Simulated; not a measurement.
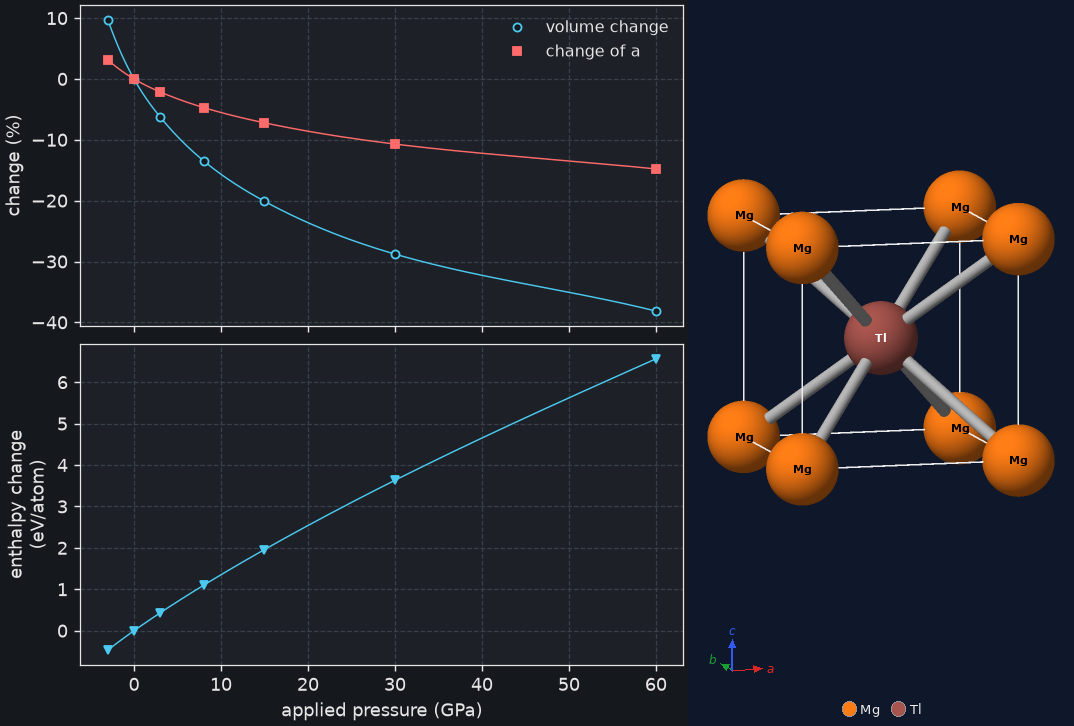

The picture above shows the volume change, change of a and enthalpy change against applied pressure for MgTl, space group Pm-3m (No. 221). The conventional cell is drawn beside the plot.

Cell as given: a = 3.623 Å, b = 3.623 Å, c = 3.623 Å, α = 90.00°, β = 90.00°, γ = 90.00°; 2 atoms.

Calculation: volume, enthalpy and cell of a crystal along a series of hydrostatic pressures at zero temperature, keeping its symmetry; changes are against the given cell; the k mesh follows the cell and the gap; plane waves with PAW datasets, Γ-centred k mesh; energies extrapolated to zero smearing. Level: PBEsol, no spin polarisation.

wave cutoff 420 eV; occupations Gaussian; k mesh at zero pressure 12×12×12; smearing width at zero pressure 0.1 eV.

The change of b equals the change of a; the change of c equals the change of a.

Q: What does the volume change do across the range?

A: It falls from 9.70 % at applied pressure −3 GPa to −38.14 % at 60 GPa.

Q: What does the change of a do across the range?

A: It falls from 3.13 % at applied pressure −3 GPa to −14.79 % at 60 GPa.

Q: How does the enthalpy change vary with applied pressure?

A: It rises from −0.47 eV/atom at applied pressure −3 GPa to 6.56 eV/atom at 60 GPa.

Q: Is there a gap?

A: No, the levels on the k mesh show a metal at every point.

Timing: 7 timed runs behind this (inputs of 2 atoms) took 6.5 to 19 s of wall time each (median 14 s), on one thread of Arm Neoverse V1. Among them: PBEsol cell relaxation, 15 s. Launch command: `dft run input.yaml --threads 1 --pin off --max-ram 2560MiB --backend cpu --events-out ev --progress --plain --runs-dir out`. The hosts were shared, so the times are rough. The program was a development build.
